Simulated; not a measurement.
System: TiSi₂, space group Cmcm (No. 63).

Starting cell:
```xyz
6
Lattice="1.7585 -6.6741 0.0000 1.7585 6.6741 0.0000 0.0000 0.0000 3.5556" Properties=species:S:1:pos:R:3 pbc="T T T"
Ti    1.7585   -5.3062    2.6667
Ti    1.7585    5.3062    0.8889
Si    1.7585   -0.8007    2.6667
Si    1.7585    0.8007    0.8889
Si    1.7585    3.3408    2.6667
Si    1.7585   -3.3408    0.8889
```

Displacement pattern for amplitude 1 (x, y, z for each atom, in the order of the cell):
```csv
atom,x,y,z
Ti1,-0.20,0.00,-0.20
Ti2,-0.20,0.00,-0.20
Si3,-0.36,0.00,-0.36
Si4,-0.36,0.00,-0.36
Si5,0.71,0.00,0.71
Si6,0.71,0.00,0.71
```

How it was computed, with an electronic-structure code: a normal mode of the cell frozen into a crystal at growing amplitude, by plane-wave density functional theory with PAW datasets, free energies less that of the undisturbed cell; scalar-relativistic. Level: PBEsol, no spin polarisation.

```
       setting                   value
   wave cutoff                  420 eV
        k mesh                14×14×14
   occupations                Gaussian
smearing width                 0.15 eV
       k shift  (0, 0, 0) (mesh steps)
         start                 relaxed
```

The points at mode amplitude −0.15, −0.05, 0.1 and 0.2 follow from computed ones by symmetry.

Describe the result: the energy change against mode amplitude. The mode amplitude takes the values −0.200, −0.150, −0.100, −0.050, 0.000, 0.025, 0.050, 0.075, 0.100, 0.125, 0.150, 0.175, 0.200 Å.

The energy rises on both sides of the starting structure, which is therefore a minimum along this path. The energy change is 232.9 meV/cell at mode amplitude −0.200 Å and 232.9 meV/cell at 0.200 Å; the lowest computed point is at mode amplitude 0.000 Å (0.0 meV/cell), and no other minimum shows. The harmonic force constant k (E = k x²/2 near the start) is 11.9 eV/Å². The phonon wavenumber is 203 cm⁻¹.

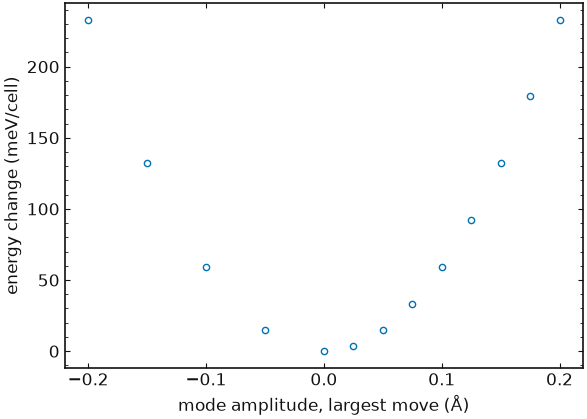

Cost: 9 of the runs behind this (PBEsol single point; inputs of 6 atoms) took 34 to 46 s of wall time each (median 35 s), on 1 to 2 threads of Intel Xeon 6975P-C (Granite Rapids) or Intel Xeon Platinum 8488C (Sapphire Rapids). Launch command of the longest: `dft run input.yaml --threads 2 --pin off --max-ram 5120MiB --backend cpu --events-out ev --progress --plain --runs-dir out`. The hosts were shared with other jobs. The program was a development build.
